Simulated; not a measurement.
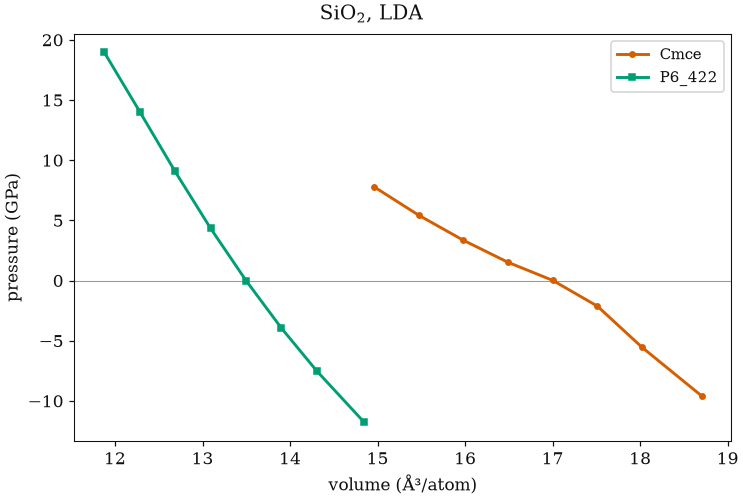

The figure shows the pressure against volume, with one curve for each structure, for SiO₂.

Calculation: third-order Birch-Murnaghan fit to density functional energies at scaled volumes of the given relaxed cell, shape and atoms relaxed at each volume (as far as symmetry leaves them free); energies count from the fitted minimum; plane waves with PAW datasets, Γ-centred k mesh. Level: LDA, no spin polarisation.

```tsv
setting	value
wave cutoff	420 eV
occupations	Gaussian
smearing width	0.02 eV
```

Settings that differ: Cmce: k mesh 4×4×4; P6_422: k mesh 6×6×4.

Order the curves by fitted equilibrium volume, smallest first.

Answer. P6_422 13.50, Cmce 16.92 Å³/atom.

Order the curves by fitted bulk modulus, smallest first.

Answer. Cmce 78, P6_422 137 GPa.

For Cmce: read off the course of the pressure.

Answer. It falls from 7.78 GPa at volume 14.961 Å³/atom to −9.59 GPa at 18.702 Å³/atom, and changes sign near 17.00 Å³/atom.

Note: poor fit (Cmce); pressure derivative unusual.

Run times: 16 of the runs behind this (inputs of 9 to 24 atoms) took 29 s to 5.1 min of wall time each (median 2.3 min), on 2 to 4 threads of AMD EPYC (Zen 3) or Intel Xeon at 2.5 GHz (Skylake/Cascade Lake). The hosts were shared with other jobs. The program was a development build.
